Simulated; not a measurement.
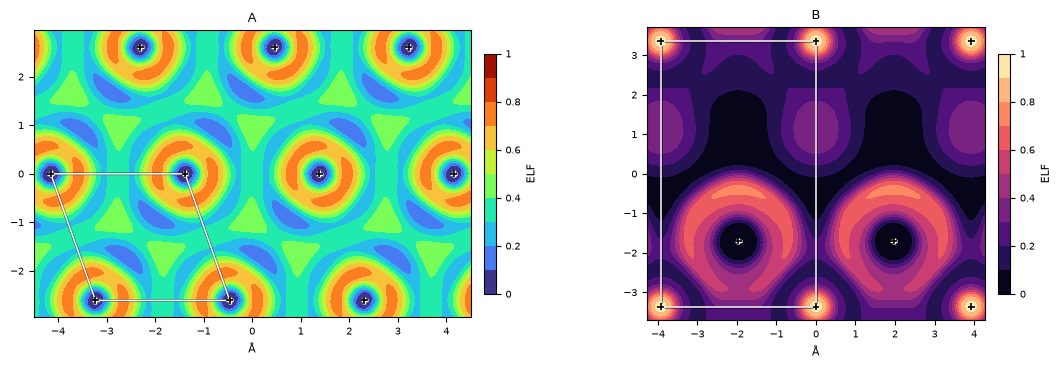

The ELF of 2 systems, each on a plane through atoms (crosses mark nuclei in the plane).

The calculation used DFT PBEsol, scalar-relativistic, plane waves, PAW.

System 1: W, the (001) plane of the calculation cell. Space group Im-3m; computed pressure about −11 GPa in this cell.

```
CELL_PARAMETERS angstrom
-1.59730 1.59730 -1.59730
-1.59730 -1.59730 1.59730
0.00000 6.38920 6.38920
ATOMIC_POSITIONS crystal
W 0.00000 0.00000 0.00000
W 0.50000 0.50000 0.25000
W 0.00000 0.00000 0.50000
W 0.50000 0.50000 0.75000
```

System 2: CuTe, the (100) plane of the conventional cell. Space group Pmmn; changed on purpose from its base cell (volume × 0.94, shape and atoms relaxed); computed without spin polarisation.

```yaml
crystal:
  lattice:
    - [3.15558, 0.00000, 0.00000]
    - [0.00000, 3.92682, 0.00000]
    - [0.00000, 0.00000, 6.71509]
  atoms:
    - { symbol: Cu, position: [0.00000, 0.50000, 0.46058] }
    - { symbol: Cu, position: [0.50000, 0.00000, 0.53942] }
    - { symbol: Te, position: [0.00000, 0.00000, 0.21382] }
    - { symbol: Te, position: [0.50000, 0.50000, 0.78618] }
```

Question: Match each panel to its system.

Answer: Panel A is system 1, W: the plane holds W. W–W (2.77 Å): the ELF is about 0.40 at the midpoint. Panel B is system 2, CuTe: the plane holds Cu and Te. Cu–Te (2.57 Å): the ELF reaches about 0.55 near the midpoint.

Wall-clock times with 4 atoms in the input: PBEsol single point, 21 s on 2 threads; PBEsol fixed-volume relaxation, 5 min on one thread. They ran on Arm Neoverse V1. Launch command of the longer: `dft run input.yaml --threads 1 --pin off --max-ram 2560MiB --backend cpu --events-out ev --progress --plain --runs-dir out`. This isn't a like-for-like benchmark. The hosts were shared, so the times are rough. The program was a development build.
